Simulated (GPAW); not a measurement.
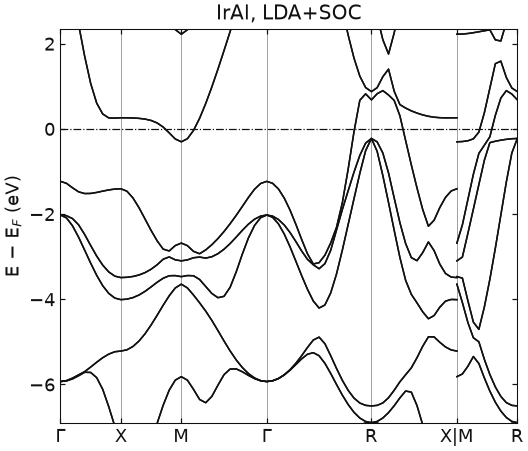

Band structure. Energies are counted from the Fermi level.

> Which Bravais lattice do the labels of the path belong to?

A simple cubic lattice: the path Γ–X–M–Γ–R–X|M–R runs through the special points of its Brillouin zone.

This input was run:

run.py:
```python
import numpy as np
from ase.dft.bandgap import bandgap
from ase.io import read, write
from ase.units import GPa
from gpaw import GPAW, PW
from gpaw.spinorbit import soc_eigenstates

atoms = read('AlIr.xyz')

calc = GPAW(mode=PW(600),
            xc='LDA',
            kpts={'size': (9, 9, 9), 'gamma': True},
            occupations={'name': 'fermi-dirac', 'width': 0.05},
            nbands=19,
            convergence={'density': 1e-05, 'energy': 1e-05},
            maxiter=150,
            txt='gpaw.txt')
atoms.calc = calc
energy = atoms.get_potential_energy()
forces = atoms.get_forces()
stress = atoms.get_stress()
calc.write('gs.gpw')
write('result.traj', atoms)
print(f'Energy: {energy:.6f} eV')
print('Forces (eV/A):')
print(forces.round(4))
print('Stress (GPa):', (stress / GPa).round(3))
print('Fermi level:', round(calc.get_fermi_level(), 4), 'eV')
print(f'Gap: {bandgap(calc)[0]:.4f} eV, direct: {bandgap(calc, direct=True)[0]:.4f} eV')

path = atoms.cell.bandpath('GXMGRX,MR', npoints=80, eps=1e-4)
bs_calc = calc.fixed_density(kpts=path, symmetry='off', nbands=28,
                             convergence={'bands': 'CBM+6.0', 'eigenstates': 1e-6}, txt='bands.txt')
bs = bs_calc.band_structure()
bs.write('bs.json')
print(f'Gap on the path: {bandgap(bs_calc)[0]:.4f} eV')

soc = soc_eigenstates(bs_calc, theta=0, phi=0)
np.savetxt('soc_bands.dat', soc.eigenvalues(), fmt='%.4f')
mesh = soc_eigenstates('gs.gpw', theta=0, phi=0)
np.savetxt('soc_mesh.dat', mesh.eigenvalues(), fmt='%.4f')
print('Fermi level with spin-orbit coupling:', round(mesh.fermi_level, 4), 'eV')
```

AlIr.xyz:
```
2
Lattice="2.9945548500 0.0000000000 0.0000000000 0.0000000000 2.9945548500 0.0000000000 0.0000000000 0.0000000000 2.9945548500" Properties=species:S:1:pos:R:3 pbc="T T T"
Ir     1.4972774250      1.4972774250      1.4972774250
Al     0.0000000000      0.0000000000      0.0000000000
```

System: CsCl-type IrAl, space group Pm-3m, 2 atoms in the cell.

Method: LDA, the program's PAW data sets (release 1.2.1) made for this functional, spin-orbit coupling, no magnetisation, 9×9×9 k mesh, 600 eV cutoff, Fermi-Dirac smearing of 0.05 eV (GPAW).

> Is there a gap at the Fermi level?

A metal: 4 spinor bands cross the Fermi level along this path (the two partners of a degenerate pair count as two).

> On which lines of the path do bands cross the Fermi level?

Bands cross the Fermi level on X–M, M–Γ, Γ–R, R–X and M–R, and not on Γ–X.

Spin-orbit coupling was added after a scalar SCF, so levels and gaps hold it while energy, forces, pressure and moments don't. This program's spin-orbit splittings come out too wide for heavy elements. The cell is at −6 GPa in this functional. The cell comes from a database of computed structures, and whether it is the stable form of this composition wasn't checked. Bands are joined in order of energy, so crossings between the computed points show as kinks or gaps.

Time and hardware: the LDA band structure behind this (2 atoms in its input) took 30 s of wall time on one thread of Arm Neoverse V1. The host was shared with other jobs, which can slow a run.
